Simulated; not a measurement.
The coordinates of a crystal:

```xyz
3
Lattice="2.9164 0.0000 0.0000 -1.4582 2.5257 0.0000 0.0000 0.0000 3.9011" Properties=species:S:1:pos:R:3 pbc="T T T"
W     1.4582    0.8419    1.9506
N     0.0000    0.0000    3.1921
N     0.0000    0.0000    0.7090
```

What does this file describe?

Chemical formula WN2. Its lattice is primitive hexagonal, its space group P-6m2 (No. 187). Cell content 1 W, 2 N; Z = 1. Each W atom is coordinated by six W and six N (2.92 Å to W, 2.09 Å to N). N is linked to three W and one N (2.09 Å to W, 1.42 Å to N). The bonds build a three-dimensional framework.

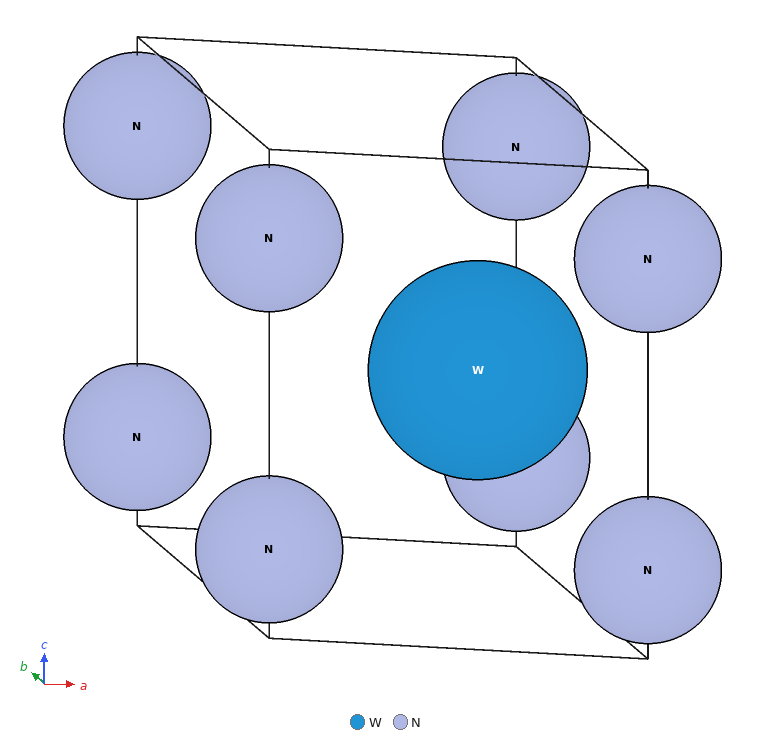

Spheres-only model, viewed slightly off an axis. Lines trace the edges of the conventional unit cell.

The structure was taken from a structure listed in the Materials Project. Earlier steps of the study may have refined or changed the cell and positions. It was run through an electronic-structure code as a DFT input.

At this level of theory the cell isn't at rest (stretched, at -6 GPa), so its distances can differ from those at equilibrium, the more so the softer the solid.

Time and hardware: a run of the PBEsol single point behind this (3 atoms in its input) took 0.95 s of wall time on 2 threads of Arm Neoverse V1, with a peak memory of 0.28 GiB. The host was shared with other jobs. The program was a development build.
